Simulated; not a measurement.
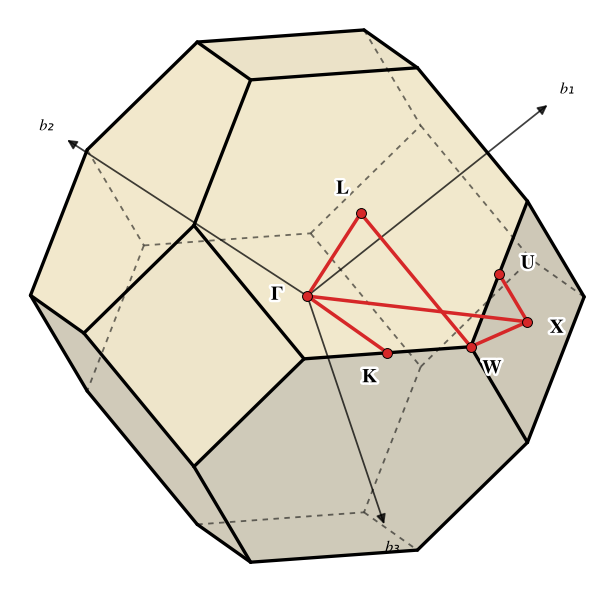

Crystal: ThN, the input geometry of an electronic-structure calculation (not necessarily at equilibrium); the starting structure was generated, so it need not be a known form of this composition. The figure shows the first Brillouin zone with its special points and a band path. All values are computed from the atomic coordinates in the standard setting (tolerance 0.002 Å).

Labels and path follow the convention of Hinuma et al. (2017), as computed by seekpath; the arrows show the directions of the reciprocal primitive vectors b₁, b₂, b₃.

> Name the Bravais lattice of the crystal.

A face-centred cubic lattice (cF; extended symbol cF2). The zone is a truncated octahedron in its combinatorial type: 14 faces (6 with 4 edges, 8 with 6 edges), 36 edges, 24 vertices.

> Write the standard path through the labelled points.

Γ–X–U | K–Γ–L–W–X

Time and hardware: the LDA single point behind this (2 atoms in its input) needed 1.6 s (wall time) on 4 threads of Arm Neoverse N1, with a peak memory of 0.33 GiB. The host was shared, so the time is rough. The program was a development build.
